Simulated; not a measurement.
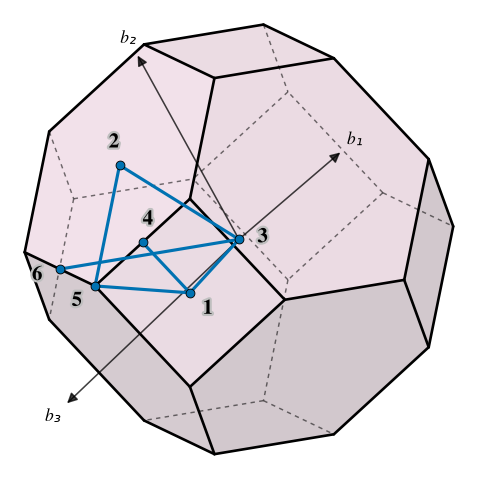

Crystal: ZnO, a calculation's input that goes back to an entry of the Crystallography Open Database (an earlier step may have relaxed or displaced it). The first Brillouin zone of a face-centred cubic lattice (cF; extended symbol cF2) is drawn with its special points numbered. All values are computed from the atomic coordinates in the standard setting (tolerance 0.002 Å).

a = 4.629 Å, b = 4.629 Å, c = 4.629 Å, α = 90.00°, β = 90.00°, γ = 90.00°.

Labels and path follow the convention of Hinuma et al. (2017), as computed by seekpath; the arrows show the directions of the reciprocal primitive vectors b₁, b₂, b₃, in which coordinates are given.

### Which special point is each number?

| no. | label | coordinates |
| --- | --- | --- |
| 1 | X | (1/2, 0, 1/2) |
| 2 | L | (1/2, 1/2, 1/2) |
| 3 | Γ | (0, 0, 0) |
| 4 | U | (5/8, 1/4, 5/8) |
| 5 | W | (1/2, 1/4, 3/4) |
| 6 | K | (3/8, 3/8, 3/4) |

The LDA single point behind this (2 atoms in its input) took 1.4 s of wall time on one thread (processor not recorded). The program was a development build.
